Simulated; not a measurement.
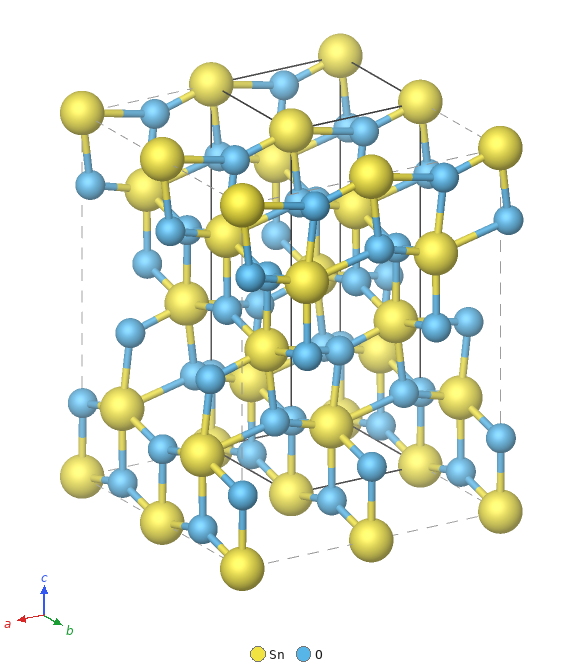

We look at a ball-and-stick model of the crystal from a general direction. One drawn cell (a repeat of the simulation cell) is drawn solid; the view covers 2×2×1 cells.

SnO₂, a = 3.97 Å, b = 3.97 Å, c = 10.18 Å, α = 90.00°, β = 90.00°, γ = 90.00°.

Results below were computed with DFT LDA, scalar-relativistic, plane waves, PAW; the settings were plane waves up to 420 eV, k-points about 0.22 Å⁻¹ apart, Gaussian smearing of 0.05 eV, no spin polarisation.

### What is the electronic character?

A semiconductor at this level, with a gap of 1.81 eV on the k-mesh (the true edges may lie between mesh points, so the gap can be somewhat smaller).

### Would the cell expand or shrink if it could?

The computed pressure is 10.2 GPa (compressed: it would expand). The stress isn't hydrostatic: its largest component is 27.0 GPa in size.

Origin of the cell: a structure listed in the Materials Project. The cell was then strained or its atoms displaced on purpose. It went into a calculation with the program.

At this level of theory the run's own cell isn't at rest (compressed, at 10 GPa and forces up to 6.2 eV/Å), so its distances can differ from those at equilibrium, the more so the softer the solid.

Cost: the LDA single point behind this (6 atoms in its input) took 18 s of wall time on 2 threads of virtual AMD Turin (Zen 5), with a peak memory of 0.77 GiB. Launch command: `dft run input.yaml --threads 2 --pin off --max-ram 5120MiB --backend cpu --events-out ev --progress --plain --runs-dir out`. The host was shared, and the program was a development build.
